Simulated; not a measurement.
# Fermi surface of MgSc in space group Pm-3m

Input file:

```yaml
crystal:
  lattice:
    - [3.59645124, 0.0, 0.0]
    - [0.0, 3.59645124, 0.0]
    - [0.0, 0.0, 3.59645124]
  atoms:
    - { symbol: Mg, position: [0.0, 0.0, 0.0] }
    - { symbol: Sc, position: [0.5, 0.5, 0.5] }
basis:
  ecutwfc: 420
kpoints:
  mp_grid: { grid: [12, 12, 12] }
hamiltonian:
  xc: pbe
scf:
  occupations: { method: gaussian, width: 0.05 }
output:
  forces: true
  eigenvalues: true
  eigenstates:
    nscf_kmesh: { grid: [32, 32, 32] }
    top_band: c6
    de_dk: true
    localisation: true
  stress: true
checkpoint:
  write: ck
  compress: false
  write_wavefunctions: false
  write_every: 100000
```

Command:

```sh
dft run input.yaml --threads 1 --pin off --max-ram 3072MiB --backend cpu --events-out ev --progress --plain --runs-dir out
```

Computed with DFT PBE, scalar-relativistic, plane waves, PAW; levels and slopes on a dense k mesh at the converged density. No spin polarisation. k mesh for the levels: 32×32×32. Cell and positions as given, without relaxation. The cell comes from a database of computed structures, not from a measurement.

Part 1: The sheets

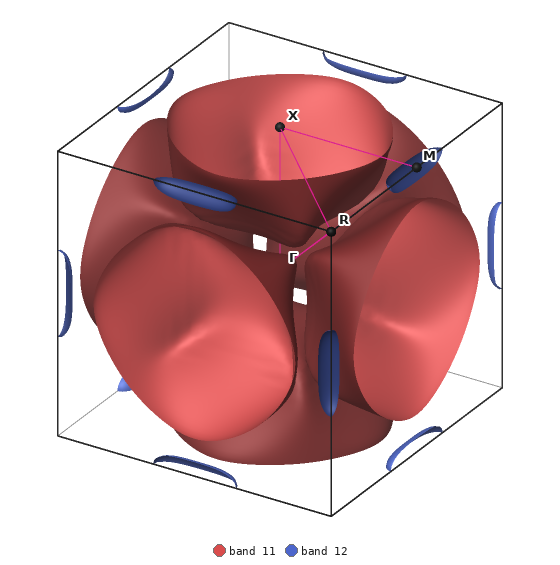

The figure shows the computed Fermi surface of this crystal. Each colour is one band. The brighter face of a sheet looks towards empty states.

**Summarise the topology of this Fermi surface.**

Two bands cross the Fermi level; this is a three-dimensional metal.

Band 11: three hole pockets centred at X (each 17 % of the zone).
Band 12: three electron pockets centred at M (each 0.16 % of the zone).
A pocket cut by a face of the zone is counted once with the part on the opposite face.
The shape of the surface of band 11 changes its kind within 0.03 eV of this level, so small parts may appear, vanish, join or separate.

**How large are the density of states and the plasma frequency?**

The density of states at the Fermi level is 2.7 states/eV per primitive cell. The intraband plasma frequency is 4.1 eV in all directions.

Part 2: Speeds

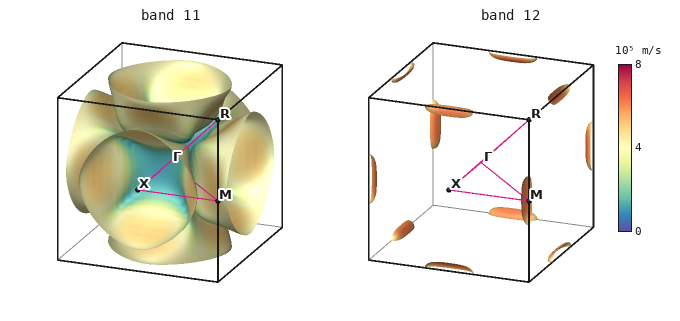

Fermi surface of this crystal, coloured by the Fermi speed.

**How fast are the electrons on each sheet?**

Band 11: 1.3 to 5.0 × 10⁵ m/s over most of the sheet, 3.0 × 10⁵ m/s on average over states. Band 12: 4.9 to 6.4 × 10⁵ m/s over most of the sheet, 5.7 × 10⁵ m/s on average over states.

**Which of these bands adds most to the density of states at the Fermi level?**

Band 11, with 2.6 of 2.7 states/eV per cell.

Part 3: Cuts and bands

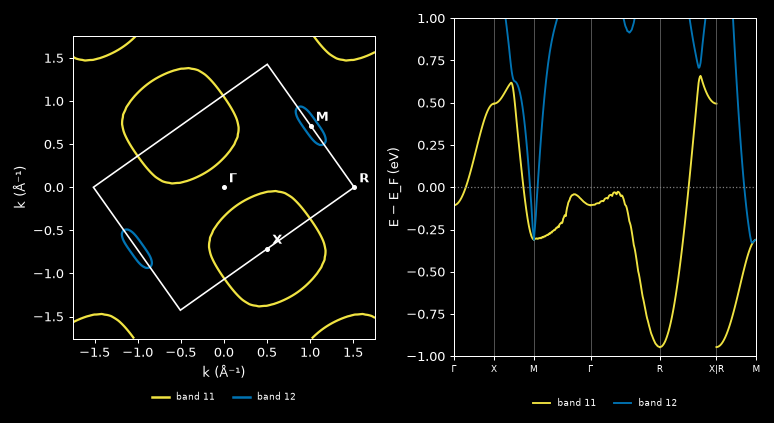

This crystal: cut through the Fermi surface in the plane through Γ, R and M, and the bands that cross the Fermi level.

**Give each band's level at the labelled points, in eV from the Fermi level.**

| band | Γ | R | M | X |
| --- | --- | --- | --- | --- |
| band 11 | −0.11 | −0.95 | −0.31 | +0.49 |
| band 12 | above | above | −0.31 | above |

Negative values are filled states; "above" and "below" lie outside the plotted window.

Necks and pockets thinner than about two mesh steps aren't resolved, so separate pockets may in truth be joined.

Cost: 22 s on 1 thread of Intel(R) Xeon(R) Platinum 8488C (Sapphire Rapids), with other jobs on the host, peak memory 0.66 GiB.
